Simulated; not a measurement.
This input was run:

```
crystal:
  lattice:
    - [3.8684636528, 0.0, 0.0]
    - [-1.9342318264, 5.9498321242, 0.0]
    - [0.0, 0.0, 22.9986765919]
  atoms:
    - { symbol: Si, position: [0.020314959, 0.0406299181, 0.3695864832] }
    - { symbol: Ni, position: [0.6585254099, 0.3170508197, 0.3796182922] }
    - { symbol: Si, position: [0.2967358607, 0.5934717214, 0.3896501012] }
    - { symbol: Ni, position: [0.849577664, 0.699155328, 0.4297773371] }
    - { symbol: Ni, position: [0.4877881148, 0.9755762296, 0.4398091461] }
    - { symbol: Ni, position: [0.1259985656, 0.2519971312, 0.4498409551] }
    - { symbol: Si, position: [0.6788403689, 0.3576807378, 0.489968191] }
    - { symbol: Ni, position: [0.3170508197, 0.6341016395, 0.5] }
    - { symbol: Si, position: [0.9552612706, 0.9105225411, 0.510031809] }
    - { symbol: Ni, position: [0.5081030738, 0.0162061477, 0.5501590449] }
    - { symbol: Ni, position: [0.1463135247, 0.2926270493, 0.5601908539] }
    - { symbol: Ni, position: [0.7845239755, 0.569047951, 0.5702226629] }
    - { symbol: Si, position: [0.3373657788, 0.6747315576, 0.6103498988] }
    - { symbol: Ni, position: [0.9755762296, 0.9511524592, 0.6203817078] }
    - { symbol: Si, position: [0.6137866804, 0.2275733608, 0.6304135168] }
basis:
  ecutwfc: 420
kpoints:
  mp_grid: { grid: [8, 5, 1] }
hamiltonian:
  xc: pbesol
scf:
  occupations: { method: gaussian, width: 0.1 }
output:
  forces: true
  eigenvalues: true
  write_density: true
  write_potential: true
  elf: true
  volumetric_format: npy
relax:
  adjacent_minimum: "off"
  f_tol: 0.03
  max_steps: 70
  constraints: [{ sites: [0, 1, 2, 3, 4, 5, 6] }]
efield:
  axis: 3
  dipole_correction: true
  ramp_width: 0.04
```

Command:
```bash
dft run input.yaml --threads 4 --pin off --max-ram 10240MiB --backend cpu --events-out ev --progress --plain --runs-dir out
```

What does the potential across the slab give for the work function?

The work function is 4.84 eV on the top face and 4.79 eV on the bottom face. The two vacuum levels nearly agree, so the slab has next to no dipole along its normal. The outermost atoms are 6.0 Å apart, which leaves 17.0 Å of vacuum in a cell 23.0 Å high.

The run has no spin polarisation, so a magnetic state may lie lower.

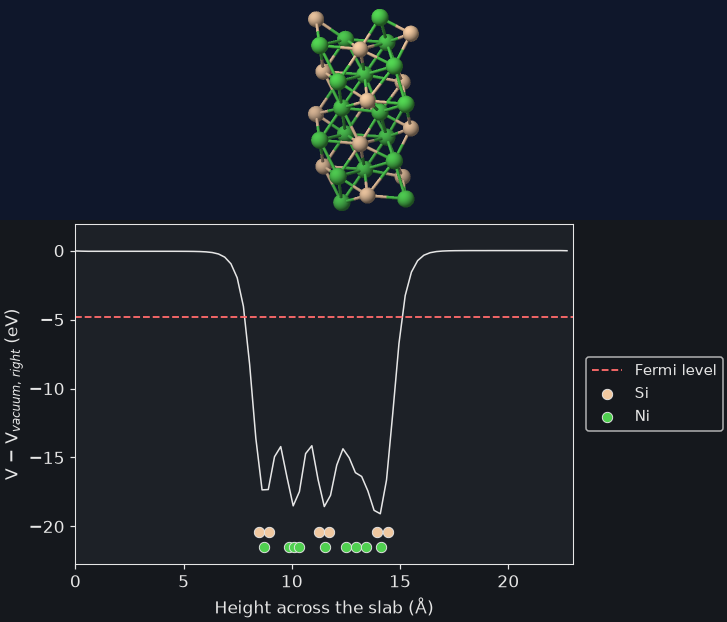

Plane-averaged electrostatic potential energy of an electron across the slab; circles at the bottom mark the heights of the atoms (positions after relaxation). The structure is drawn too.

Timing: a run of the PBEsol relaxation behind this (15 atoms in its input) needed 4.1 min (wall time) on 4 threads of Intel Xeon Platinum 8488C (Sapphire Rapids), with a peak memory of 2 GiB. The host was shared, so the time is rough. The program was a development build.
